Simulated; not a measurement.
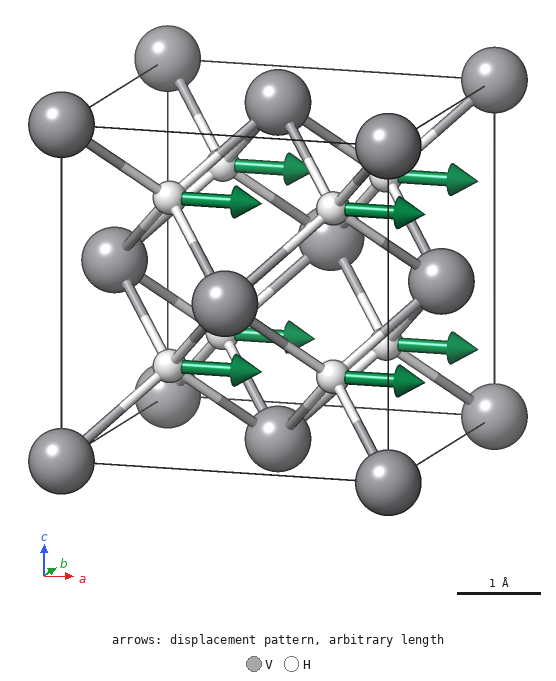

One vibrational mode of crystalline VH$_{2}$ at the zone centre. The green arrows give the relative displacements of the atoms. Style: ball-and-stick. Shown: the conventional cell (4 times the calculation's cell), slightly off an axis. Lengths and directions refer to the drawn axes.

These are results of an electronic-structure code, DFT PBEsol, scalar-relativistic, plane waves, PAW, not measurements. Set-up: plane-wave cutoff 420 eV; k-point mesh 18 × 18 × 18; occupations fermi dirac; smearing width 0.15 eV; no spin polarisation.

The frequencies depend somewhat on the k-mesh and the smearing.

What mode is this, and where does it lie in the spectrum?

Answer. This is the T₁u mode (triply degenerate; one member of the set is drawn) at 36.0 THz, the lowest optical level, infrared-active by symmetry. The V atoms hardly move; the H sublattice moves as a whole against them, along a; the kinetic energy is shared as H 96 %, V 4 %. The crystal is a metal, so free carriers screen the infrared response.

Time and hardware: a run of the PBEsol phonon calculation behind this needed 24 s (wall time) on one thread of Arm Neoverse V2, with a peak memory of 0.6 GiB. The host was shared with other jobs. The program was a development build.
